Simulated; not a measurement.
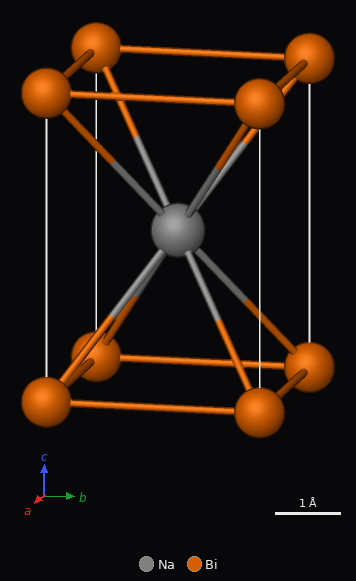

Lattice vibrations of a crystal of NaBi, space group P4/mmm (No. 123), at the zone centre. The picture is a ball-and-stick view of the cell of the calculation, seen slightly off an axis.

The calculation used an electronic-structure code, DFT PBEsol, scalar-relativistic, plane waves, PAW. Settings: plane-wave cutoff 420 eV; k-point mesh 12 × 12 × 10; occupations fermi dirac; smearing width 0.15 eV; no spin polarisation.

The frequencies depend somewhat on the k-mesh and the smearing.

Q: Give the spectrum at this point.

A: The calculation's cell holds 2 atoms, so there are 3 optical modes, in 2 levels. The optical modes span E_u + A₂u. No level is unstable.

```json
{"level": "1", "symmetry": "E_u", "frequency (cm⁻¹)": "101", "activity": "infrared-active"}
{"level": "2", "symmetry": "A₂u", "frequency (cm⁻¹)": "160", "activity": "infrared-active"}
```

In this calculation the crystal has no gap, so free carriers would screen its infrared response.

The displacement patterns (one member of each degenerate set):

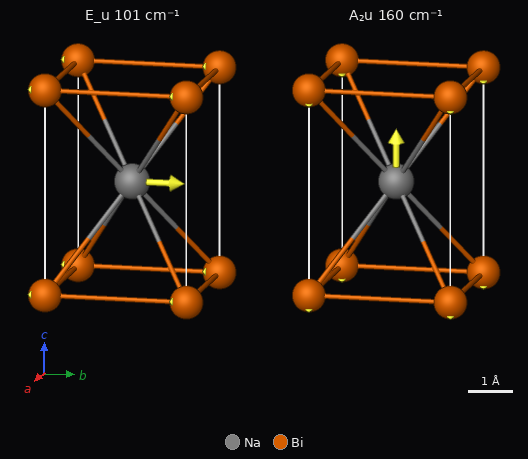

The PBEsol phonon run behind this took 50 s of wall time on one thread of Intel Xeon 6975P-C (Granite Rapids), with a peak memory of 1.1 GiB. Command: `dft run input.yaml --threads 1 --pin off --max-ram 4096MiB --backend cpu --events-out ev --progress --plain --runs-dir out`. The host was shared, so the time is rough. The program was a development build.
